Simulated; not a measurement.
Consider RbCl.

Input

```
crystal:
  lattice:
    - [4.0768876046, 0.0, 0.0]
    - [0.0, 4.0768876046, 0.0]
    - [0.0, 0.0, 4.0768876046]
  atoms:
    - { symbol: Rb, position: [0.0, 0.0, 0.0] }
    - { symbol: Cl, position: [0.5, 0.5, 0.5] }
basis:
  ecutwfc: 420
kpoints:
  mp_grid: { grid: [6, 6, 6] }
hamiltonian:
  xc: pbe
  pseudopotentials: { kind: paw }
scf:
  occupations: { method: gaussian, width: 0.05 }
output:
  forces: true
  stress: true
  eigenvalues: true
  write_density: true
  write_potential: true
  elf: true
  volumetric_format: npy
```

Command:

```sh
dft run input.yaml --threads 1 --pin off --max-ram 2048MiB --backend cpu --events-out ev --progress --plain --runs-dir out
```

Below, planes, directions and counts refer to the conventional cell (a = 4.08 Å, b = 4.08 Å, c = 4.08 Å, α = 90.00°, β = 90.00°, γ = 90.00°).

Space group Pm-3m; a cell that goes back to a database of computed crystals (as listed there, or changed since), not necessarily the ambient phase.

The calculation used an electronic-structure code, DFT PBE, scalar-relativistic, plane waves, PAW.

**What will maps of the valence pseudo-density and electron localisation function show?**

Rb–Cl (3.53 Å): the density is about 0.05 e/Å³ at the midpoint; the ELF is about 0.05 at the midpoint: an ionic contact with no shared pair.

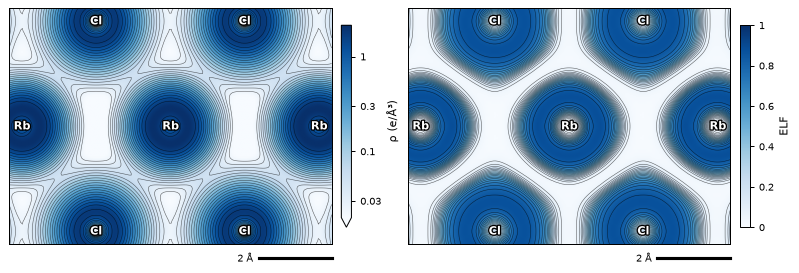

Computed valence pseudo-density and electron localisation function on the (011̄) plane of the conventional cell, in this order. 

Core electrons are frozen (PAW), and the valence fields are smoothed inside the atomic spheres.

Time and hardware: the PBE single point behind this (2 atoms in its input) took 2.8 s of wall time on one thread of Arm Neoverse N1, with a peak memory of 0.29 GiB. The host was shared with other jobs. The program was a development build.
